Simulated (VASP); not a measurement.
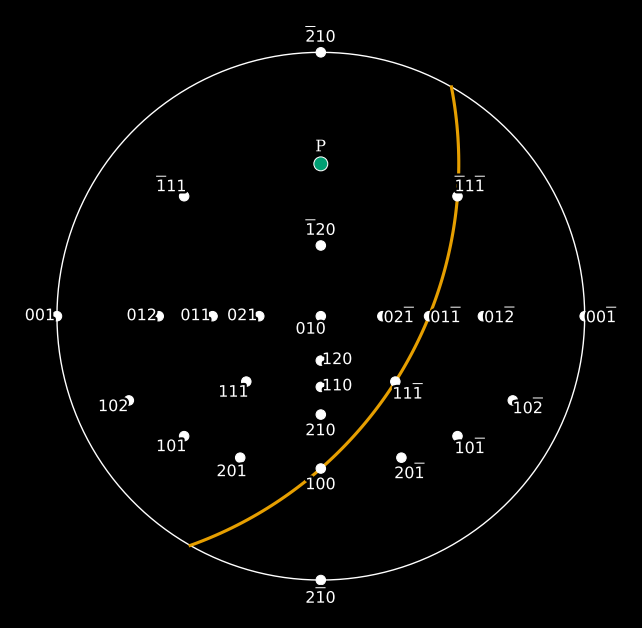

Stereographic projection of plane normals (upper hemisphere) centred on (0 1 0). Crystal: SrTiS3, a cell listed in the Materials Project, as set up for an electronic-structure calculation. Symmetry computed with spglib at a tolerance of 0.002 Å; standard conventional cell.

a = 6.622 Å, b = 6.622 Å, c = 5.812 Å, α = 90.00°, β = 90.00°, γ = 120.00°.

Index the pole marked P.

P is (−1 1 0), in four indices (−1 1 0 0), 60.0° from the centre.

Which zone does the coloured great circle trace?

The zone [0 1 1]: its poles satisfy k + l = 0.

What is the angle between the normals of (0 0 1) and (1 0 0), and what are their d_hkl = 1/|g|?

90.0°; d = 5.812 Å and 5.735 Å.

Run time: the PBE single point behind this (10 atoms in its input) took 2.3 min of wall time on one MPI rank of Intel Xeon 6975P-C (Granite Rapids). Command: `mpirun -np 1 vasp_std > vasp.out`. The host was shared, so the time is rough.
